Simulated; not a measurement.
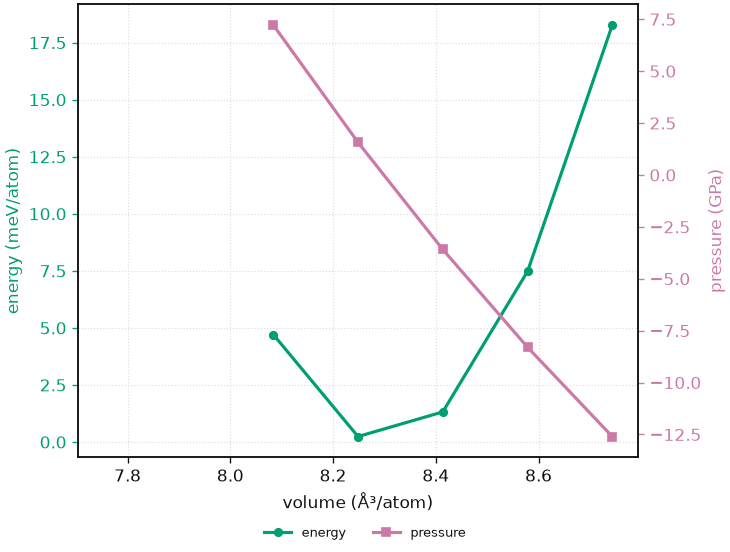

The picture above shows the energy and pressure against volume for BN, space group P1 (No. 1).

The given structure:
```yaml
crystal:
  lattice:
    - [2.50804, 0.00000, 0.00000]
    - [-1.24671, 2.17623, 0.00000]
    - [-0.63067, -1.08812, 3.02254]
  atoms:
    - { symbol: N, position: [0.66851, 0.33238, 0.98500] }
    - { symbol: B, position: [0.97964, 0.98350, 0.00181] }
```

Computed with an electronic-structure code: all-electron LAPW DFT, no spin polarisation; energies at scaled volumes of the given cell, shape and fractions fixed, counted from the fit's minimum, third-order Birch-Murnaghan fit. Level: PBEsol.

k mesh 13×13×9; occupations Fermi–Dirac; smearing width 0.05 eV; potentials all electron LAPW, scalar relativistic; program settings basis error eV/atom 0.001.

The points at volume 7.7537 Å³/atom and 7.9187 Å³/atom are left out of the plot. What values does the calculation give there?

| volume (Å³/atom) | energy (meV/atom) | pressure (GPa) |
| --- | --- | --- |
| 7.7537 | 32.53 | 20.20 |
| 7.9187 | 15.28 | 13.41 |

Caveats: the atomic fractions, and in a volume scan the shape, are frozen while scaling, which makes layered, chain and framework solids too stiff.

Timing: a run of the PBEsol equation of state behind this (2 atoms in its input) took 25 min of wall time on one thread of Arm Neoverse N1. The host was shared with other jobs. The program was a development build.
